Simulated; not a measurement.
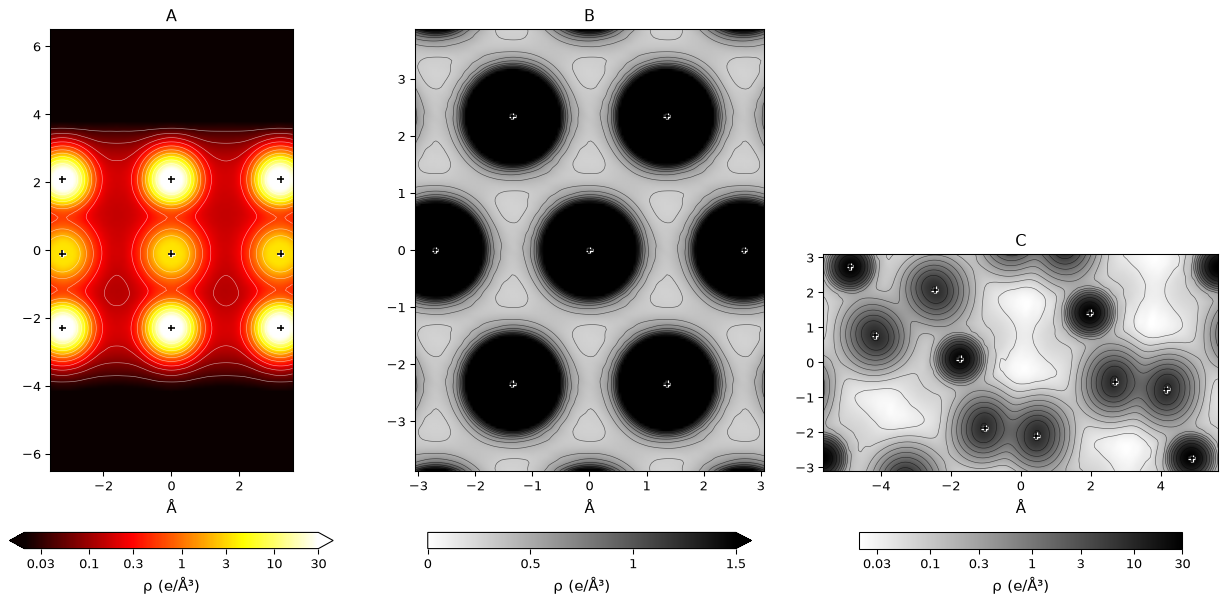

The valence charge density (pseudo) of 3 systems, each on a plane through atoms (crosses mark nuclei in the plane).

Method: DFT PBE, scalar-relativistic, plane waves, PAW.

System 1: Rh, the (001) plane of the conventional cell. Space group P-1; a point of a scan over the structure, not its minimum; not relaxed (largest force 0.6 eV/Å); computed pressure about −4 GPa in this cell; computed without spin polarisation; PAW files of the earlier set (soft_1).

```
Rh
1.0
    -1.91505    1.91505    0.00000
     0.00000    1.91505   -1.91505
    -8.52950   -7.25280   -7.89115
Rh
6
Direct
  0.19851 0.33333 0.90447
  0.80149 0.66667 0.09553
  0.91911 0.00000 0.74268
  0.36030 0.33333 0.41911
  0.63970 0.66667 0.58089
  0.08089 0.00000 0.25732
```

System 2: HfN (slab), the (100) plane of the calculation cell, a cut from vacuum to vacuum. Not relaxed (largest force 1.1 eV/Å); PAW files of the earlier set (soft_1).

System 3: MgO₂, the (11̄0) plane of the conventional cell. Space group P-1; a point of a scan over the structure, not its minimum; a cell that goes back to a database of computed crystals (as listed there, or changed since), not necessarily the ambient phase; not relaxed (largest force 1.6 eV/Å); PAW files of the earlier set (soft_1).

```
Mg O
1.0
    -1.60322    2.77686    0.00000
    -3.20644    0.00000    0.00000
    -1.24695    0.92562   10.45960
Mg O
3 6
Direct
  0.77778 0.24074 0.16667
  0.22222 0.75926 0.83333
  0.00000 0.50000 0.50000
  0.63482 0.14543 0.59554
  0.41260 0.88618 0.26221
  0.85704 0.40469 0.92888
  0.58740 0.11382 0.73779
  0.36518 0.85457 0.40446
  0.14296 0.59531 0.07112
```

### Match each panel to its system.

Panel A is system 2, HfN: the plane holds Hf and N. Hf–N (2.19 Å): the density is about 0.58 e/Å³ at the midpoint. Panel B is system 1, Rh: the plane holds Rh. Rh–Rh (2.71 Å): ρ at the midpoint is about 0.36 e/Å³. Panel C is system 3, MgO₂: the plane holds Mg and O. O–O (1.49 Å): the density is about 1.7 e/Å³ at the midpoint.

Cost: 3 timed runs behind this (PBE single point; inputs of 6 to 24 atoms) took 70 s to 3.6 min of wall time each, on 2 to 4 threads of Arm Neoverse N1. Launch command of the longest: `dft run input.yaml --threads 2 --pin off --max-ram 4096MiB --backend cpu --events-out ev --progress --plain --runs-dir out`. The hosts were shared, and the program was a development build.
